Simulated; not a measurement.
**Single-point calculation of C (part 2 of 2)**

The same run, continued: C (slab, 22 atoms in the cell); DFT PBEsol, scalar-relativistic, plane waves, PAW, no spin polarisation; cutoff 420 eV, 14×3×1 k-mesh, Gaussian smearing of 0.1 eV. The structure derives from an entry of the Crystallography Open Database. It belongs to a series of runs on one base structure; here: (0 1 2) slab cut from the bulk.

Geometry of the input (Å; fractional positions):
```
2.4589  0.0000  0.0000
0.0000  11.2249  0.0000
0.0000  0.0000  26.0187
C  0.5000  0.8164  0.2883
C  0.5000  0.1356  0.3058
C  0.0000  0.1276  0.3329
C  0.5000  0.8004  0.3424
C  0.0000  0.7924  0.3694
C  0.0000  0.1116  0.3870
C  0.5000  0.1036  0.4141
C  0.0000  0.7764  0.4236
C  0.5000  0.7684  0.4506
C  0.5000  0.0876  0.4682
C  0.0000  0.0796  0.4952
C  0.5000  0.7524  0.5048
C  0.0000  0.7444  0.5318
C  0.0000  0.0636  0.5494
C  0.5000  0.0556  0.5764
C  0.0000  0.7284  0.5859
C  0.5000  0.7204  0.6130
C  0.5000  0.0396  0.6306
C  0.0000  0.0317  0.6576
C  0.5000  0.7044  0.6671
C  0.0000  0.6964  0.6942
C  0.0000  0.0156  0.7117
```

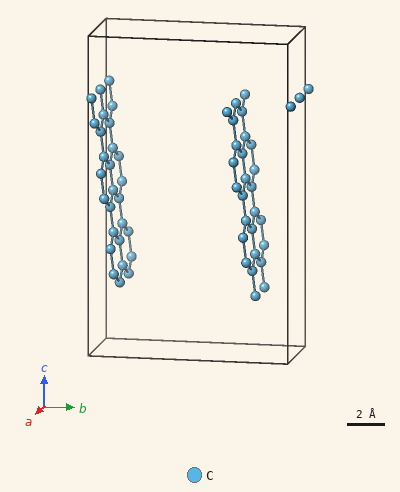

Figure 1. The input geometry (ball-and-stick view of the 2 × 1 repeat of the cell, with the vacuum cut short, seen slightly off an axis). An atom can appear more than once, as a periodic image.

Output, continued
```
--- Per-component energies (eV) ---
  E_band       = -987.575458
  E_kinetic    = 1955.884528
  E_local      = -43763.905745  (includes V_loc(G=0)·N_el)
  E_nonlocal   = 605.999755
  E_hartree    = 20821.798562
  E_xc         = -1033.193909
  E_vxc        = -1282.665506  (∫ρ·V_xc dr)
  E_paw        = -2095.588606  (= ΣΔE_a)
  E_vpaw       = -146.486570  (= ΣTr[D̂ρ^β])
  E_aug_tail   = 0.000167  (compensation charges beyond the density's cutoff)
  E_efield     = 0.000000  (sawtooth field / dipole correction)
  E_vefield    = 0.000000  (∫n·V_field dr)
  E_ewald      = 18098.212063
  E_core_change = 0.464211  (= ΣΔE_core)
  E_smearing   = -0.057270  (= −TS)
  E_closure    = -0.000000  (closes the sum)
  Σ components = -5410.386245   (vs F -5410.386245, Δ=0.00e0)
--- Forces (eV/Å), atoms counted from 1 ---
  atom   1  C      0.00000000    -0.08367429     1.22910563
  atom   2  C      0.00000000    -0.36317031     1.78798104
  atom   3  C      0.00000000     0.31941052    -2.57676071
  atom   4  C      0.00000000     0.25535621    -1.61777808
  atom   5  C      0.00000000    -0.09714006     0.63190645
  atom   6  C      0.00000000    -0.02570918     0.83167315
  atom   7  C      0.00000000    -0.00724212    -0.09155442
  atom   8  C      0.00000000     0.04044536    -0.31539665
  atom   9  C      0.00000000    -0.02811528     0.15280372
  atom  10  C      0.00000000    -0.02698272     0.02650717
  atom  11  C      0.00000000    -0.01412010     0.11075729
  atom  12  C      0.00000000     0.01412067    -0.11075429
  atom  13  C      0.00000000     0.02698542    -0.02652875
  atom  14  C      0.00000000     0.02811067    -0.15274826
  atom  15  C      0.00000000    -0.04045098     0.31542735
  atom  16  C      0.00000000     0.00723292     0.09161355
  atom  17  C      0.00000000     0.02569349    -0.83153420
  atom  18  C      0.00000000     0.09715146    -0.63198595
  atom  19  C      0.00000000    -0.25535780     1.61780668
  atom  20  C      0.00000000    -0.31939646     2.57656789
  atom  21  C      0.00000000     0.36320014    -1.78810985
  atom  22  C      0.00000000     0.08367135    -1.22911074
  max |Σ_I F_I| component: 1.12e-4 eV/Å
--- Stress (GPa, compression-positive) ---
       -0.764330       0.000000       0.000000
        0.000000      -0.158899       0.116531
        0.000000       0.116530      -0.874159
  P = ⅓ Tr σ = -0.5991 GPa (-5.991 kbar)
--- Band table (eV; the first three rows and the last of 16) ---
  k-point 0: bands = ["-22.1910", "-22.1081", "-21.5219", "-21.4444", "-20.5347", "-20.4646", "-19.2446", "-19.1834", "-17.7312", "-17.6908", "-15.5976", "-15.5588", "-13.6004", "-13.5566", "-11.3599", "-11.3210", "-10.5950", "-9.9420", "-9.8100", "-9.1963", "-9.0820", "-9.0475", "-9.0456", "-9.0329", "-8.7079", "-8.4058", "-8.3940", "-8.1355", "-7.5315", "-7.5215", "-7.3285", "-7.0239", "-7.0020", "-6.8379", "-6.5876", "-6.5806", "-5.9280", "-5.9272", "-5.8552", "-5.6695", "-5.0005", "-4.9870", "-2.8959", "-2.7914", "-2.6551", "-2.6016", "-0.0652", "0.3573", "0.7412", "1.5796", "1.8525", "1.8526", "2.1108", "2.5281", "2.6007", "2.7743", "3.1067", "3.4787", "3.6286", "3.7861", "3.8866", "4.1940", "4.2859", "4.4300", "4.5754", "4.6782"]
  k-point 1: bands = ["-22.1910", "-22.1080", "-21.5219", "-21.4444", "-20.5347", "-20.4646", "-19.2446", "-19.1834", "-17.7312", "-17.6908", "-15.5976", "-15.5587", "-13.6004", "-13.5566", "-11.3599", "-11.3210", "-10.5943", "-9.9426", "-9.8095", "-9.1970", "-9.0820", "-9.0475", "-9.0457", "-9.0329", "-8.7074", "-8.4059", "-8.3941", "-8.1360", "-7.5316", "-7.5215", "-7.3281", "-7.0239", "-7.0020", "-6.8384", "-6.5877", "-6.5806", "-5.9279", "-5.9273", "-5.8548", "-5.6698", "-5.0004", "-4.9870", "-2.8967", "-2.7927", "-2.6542", "-2.6005", "-0.0645", "0.3558", "0.9862", "1.7548", "1.8504", "1.8526", "1.8527", "2.1188", "2.4987", "2.6180", "2.8434", "3.4871", "3.7712", "3.9264", "4.1947", "4.2302", "4.3039", "4.4123", "4.5828", "4.6729"]
  k-point 2: bands = ["-22.1001", "-22.0177", "-21.4317", "-21.3547", "-20.4458", "-20.3762", "-19.1582", "-19.0974", "-17.6494", "-17.6094", "-15.5233", "-15.4848", "-13.5409", "-13.4977", "-11.3289", "-11.2910", "-10.4851", "-9.8344", "-9.7019", "-9.4398", "-9.4245", "-9.1245", "-9.0896", "-9.0872", "-8.7770", "-8.7634", "-8.6022", "-8.0318", "-7.9093", "-7.8978", "-7.2309", "-7.1808", "-7.1777", "-6.8678", "-6.8653", "-6.7376", "-6.2962", "-6.2950", "-5.7510", "-5.5628", "-5.0204", "-5.0098", "-2.8466", "-2.7549", "-2.6326", "-2.5622", "-0.0800", "0.3231", "0.8629", "1.5278", "1.5289", "1.7015", "2.0745", "2.4822", "2.7053", "2.8925", "3.2195", "3.5947", "3.7411", "3.9102", "4.0026", "4.1784", "4.4022", "4.4618", "4.6683", "4.8873"]
  k-point 15: bands = ["-17.8893", "-17.8893", "-17.8304", "-17.8304", "-17.3424", "-17.3424", "-17.2366", "-17.2365", "-16.5036", "-16.5036", "-15.8535", "-15.8535", "-15.1189", "-15.1188", "-14.7968", "-14.7968", "-13.8265", "-13.8265", "-13.6217", "-13.6217", "-12.0991", "-12.0991", "-11.1300", "-11.1300", "-10.5681", "-10.5680", "-9.8809", "-9.8808", "-9.5605", "-9.5604", "-5.6910", "-5.6910", "-5.3674", "-5.3674", "-5.2508", "-5.2508", "-4.9836", "-4.9835", "-4.2954", "-4.2954", "-4.0906", "-4.0905", "-3.6346", "-3.6346", "-3.0653", "-3.0652", "-1.9504", "-1.9504", "-0.8886", "-0.8886", "-0.6597", "-0.6597", "-0.1984", "-0.1983", "-0.0335", "-0.0334", "1.2397", "1.2397", "5.3258", "5.3259", "5.6288", "5.6289", "6.7902", "6.7902", "7.0580", "7.0581"]
```

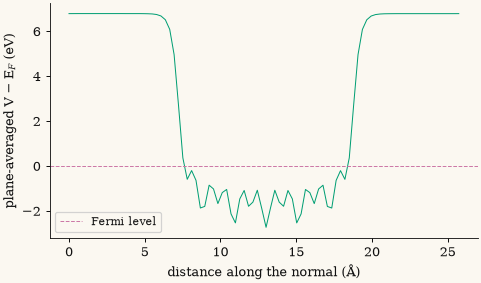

Figure 2. Plane average of the electrostatic potential energy of an electron across the cell, from the Fermi level. The vacuum level lies 6.79 eV above the Fermi level.

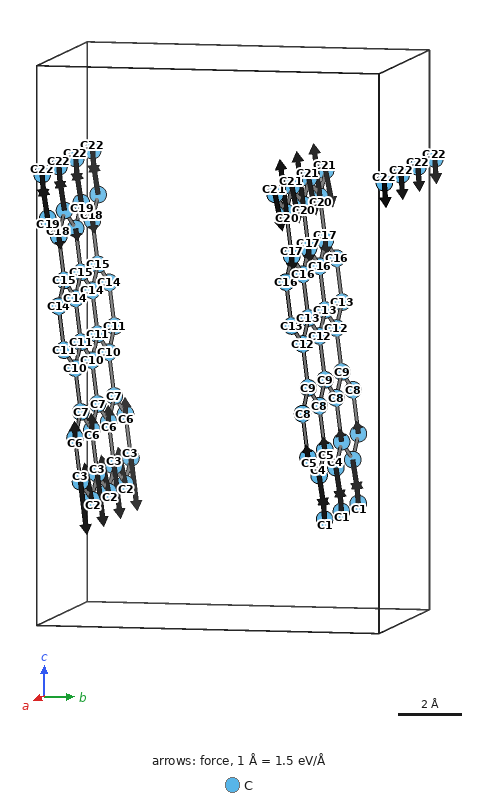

Figure 3. Forces on the atoms as black arrows (ball-and-stick view of the 3 × 1 repeat of the cell, with the vacuum cut short, seen slightly off an axis; atoms are numbered from 1 in the order of the input); the smallest are left out. The largest act on C3, C20 (2.60 eV/Å); C2, C21 (1.82 eV/Å); C4, C19 (1.64 eV/Å); C1, C22 (1.23 eV/Å), among others. The geometry is not a stationary point of this energy.

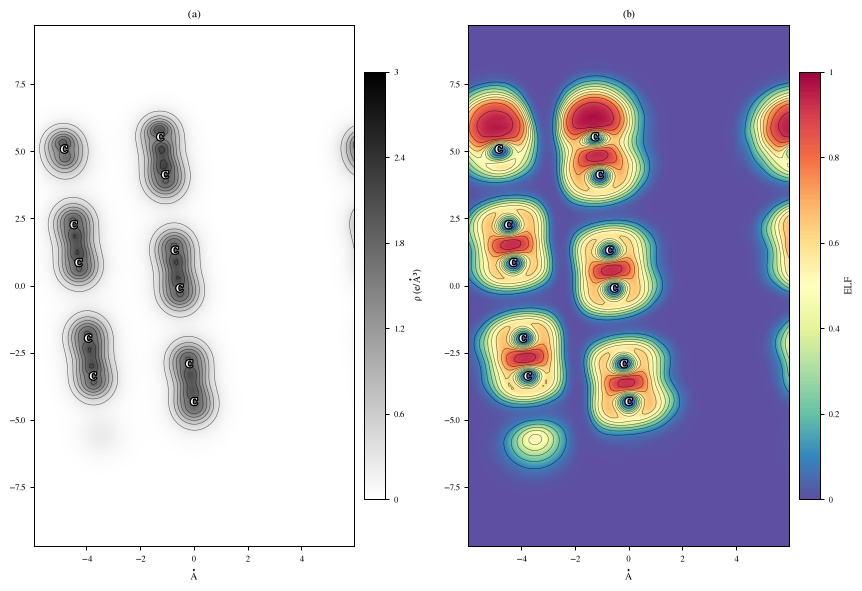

Figure 4. (a) valence charge density (pseudo); (b) ELF on the (100) plane of the calculation cell, a cut from vacuum to vacuum. C–C (1.42 Å): ρ is about 2 e/Å³ halfway; the ELF peaks at about 0.95 between the atoms (a covalent bond). The density dies away to nearly zero in the vacuum. The plotted fields are those of the smooth pseudo-waves, so they aren't physical inside the PAW spheres.

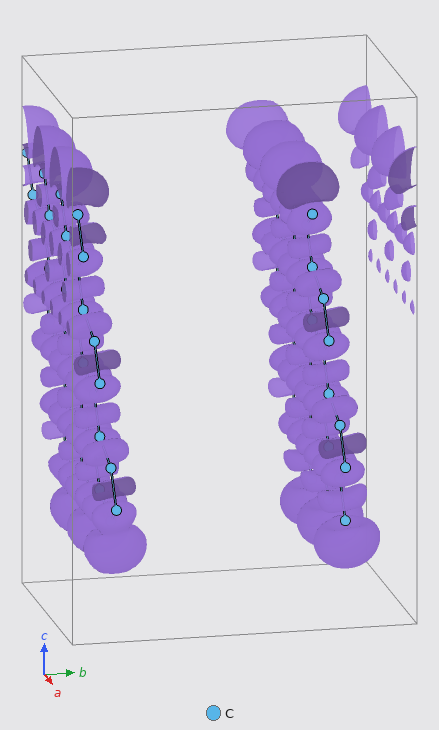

Figure 5. Isosurface of the ELF at 0.75 (purple), seen slightly off an axis. Only the valence region is drawn (cores and ρ < 0.01 e/Å³ removed). Sticks mark near contacts.

Summary

| quantity | value |
| --- | --- |
| outcome | converged |
| electrons treated | 88 |
| free energy | −5410.3862 eV |
| work function, top face | 6.79 eV |
| work function, bottom face | 6.79 eV |
| Fermi energy | −2.760 eV |
| gap on the k-point mesh | none (metallic) |
| work function (upper face) | 6.79 eV |
| largest force (length of the vector) | 2.596 eV/Å |
| wall time | 37 s (CPU time 74 s) |
| peak memory | 1.2 GiB |

Notes

The program warns: the exchange-correlation potential is rough where the density is thin.

Hardware: 2 threads of Intel Xeon 6975P-C (Granite Rapids). The host was shared, and the program was a development build.
